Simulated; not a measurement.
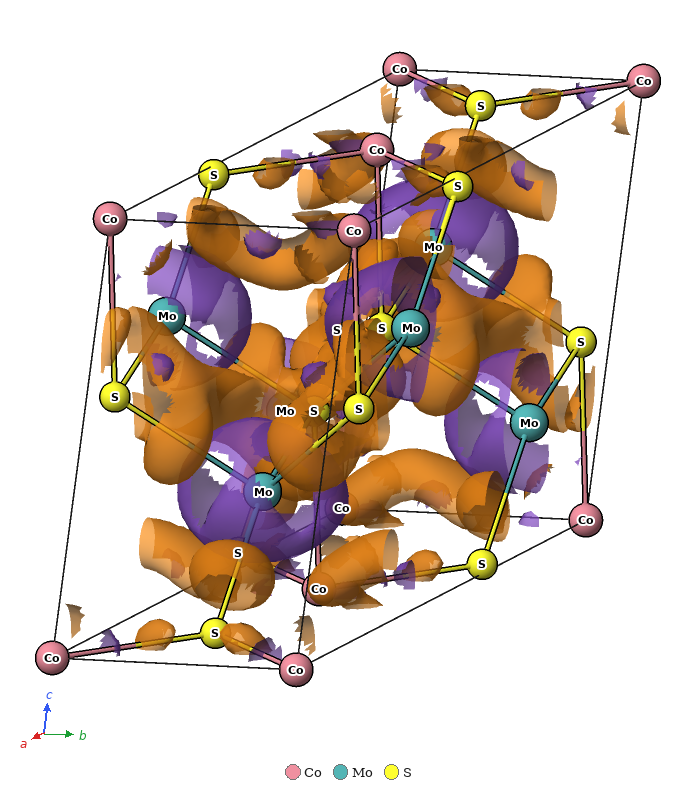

The picture shows: CoMo2S4. Density of the crystal less the sum of free-atom densities: orange surfaces at +0.05 and purple ones at −0.05 e/Å³, in the conventional cell seen slightly off an axis (the regions close to the nuclei are left out). Cores are masked to 0.8 Å (Co), 1.0 Å (Mo) and 0.7 Å (S).

Space group C2/m; not relaxed (largest force 0.5 eV/Å); spin-polarised. Net moment 1.6 μB in the 7-atom cell of the calculation; not all magnetic orders were tried.

The calculation used DFT PBE, scalar-relativistic, plane waves, PAW.

The plotted fields are those of the smooth pseudo-waves, so they aren't physical inside the PAW spheres.

```
Co Mo S
1.0
    12.69616    0.00000    0.00000
     0.00000    3.27700    0.00000
    -2.53850    0.00000    5.32265
Co Mo S
2 4 8
Direct
  0.00000 0.00000 0.00000
  0.50000 0.50000 0.00000
  0.25690 0.00000 0.30950
  0.75690 0.50000 0.30950
  0.24310 0.50000 0.69050
  0.74310 0.00000 0.69050
  0.36220 0.00000 0.02280
  0.86220 0.50000 0.02280
  0.13780 0.50000 0.97720
  0.63780 0.00000 0.97720
  0.10450 0.00000 0.44110
  0.60450 0.50000 0.44110
  0.39550 0.50000 0.55890
  0.89550 0.00000 0.55890
```

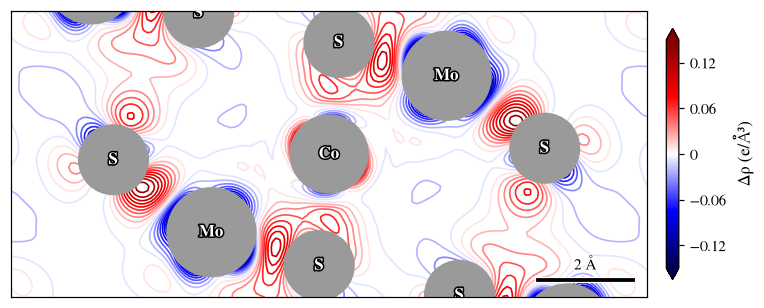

The same field as a map on the (010) plane of the conventional cell, with grey discs over the atomic cores.

**Describe the bonding charge.**

Co–S (2.36 Å): Δρ is +0.05 e/Å³ at the midpoint. Mo–S (2.37 Å): Δρ is +0.08 e/Å³ at the midpoint, with a peak of 0.11 e/Å³ 1.0 Å from S: bond charge of a polar bond. Mo–Mo (2.85 Å): Δρ is +0.09 e/Å³ at the midpoint, where it peaks: a build-up of bond charge (this contact isn't in the plane drawn). Co–Mo (2.97 Å): Δρ is +0.009 e/Å³ at the midpoint. Over the whole cell, outside the masked cores, the largest gain lies at the edge of the masked core of S, and the largest loss lies at the edge of the masked core of Mo. The rearranged charge, half the integral of |Δρ|, is about 0.24 e an atom. Bader charges: Co +0.69, Mo +1.19 and S −0.81 to −0.72 e.

The run behind this (7 atoms in its input) took 2.8 min on 2 threads of Arm Neoverse N1. The command was `dft run input.yaml --threads 2 --pin off --max-ram 4096MiB --backend cpu --events-out ev --progress --plain --runs-dir out`. The host was shared, so the time is rough. The program was a development build.
